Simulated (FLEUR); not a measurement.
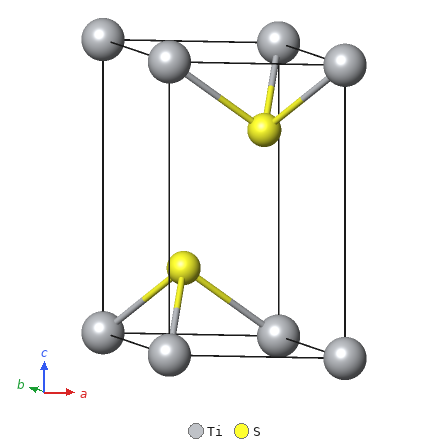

System: TiS₂, space group P-3m1 (No. 164). The picture shows the conventional cell.

Starting cell:
```xyz
3
Lattice="3.4120 0.0000 0.0000 -1.7060 2.9549 0.0000 0.0000 0.0000 5.6950" Properties=species:S:1:pos:R:3 pbc="T T T"
Ti    0.0000    0.0000    0.0000
S     1.7060    0.9850    4.2713
S     0.0000    1.9699    1.4238
```

Computed with FLEUR MaX-R8.1 (later development tree): all-electron LAPW DFT, no spin polarisation; energies at scaled volumes of the given cell, shape and fractions fixed, counted from the fit's minimum, third-order Birch-Murnaghan fit. Level: PBEsol.

k mesh 9×9×5; occupations Fermi–Dirac; smearing width 0.05 eV; potentials all electron; program settings basis FLAPW, kmax 5.08 1/bohr.

What does the calculation give for the energy against volume? The volume takes the values 17.99, 18.37, 18.76, 19.14, 19.52, 19.90, 20.29 Å³/atom.

A third-order Birch–Murnaghan fit gives V0 = 18.45 Å³/atom, B0 = 104 GPa and B′ = 4.0. The energy is 3.81 meV/atom at volume 17.99 Å³/atom and 50.96 meV/atom at 20.29 Å³/atom; the lowest computed point is at volume 18.37 Å³/atom (0.09 meV/atom), in a single well.

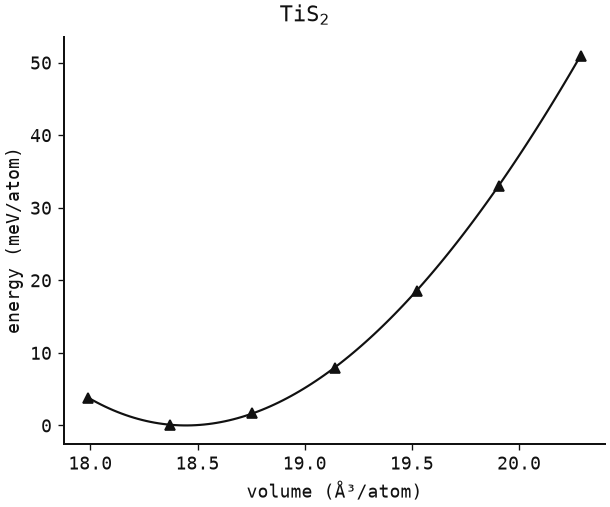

Caveats: the atomic fractions, and in a volume scan the shape, are frozen while scaling, which makes layered, chain and framework solids too stiff.
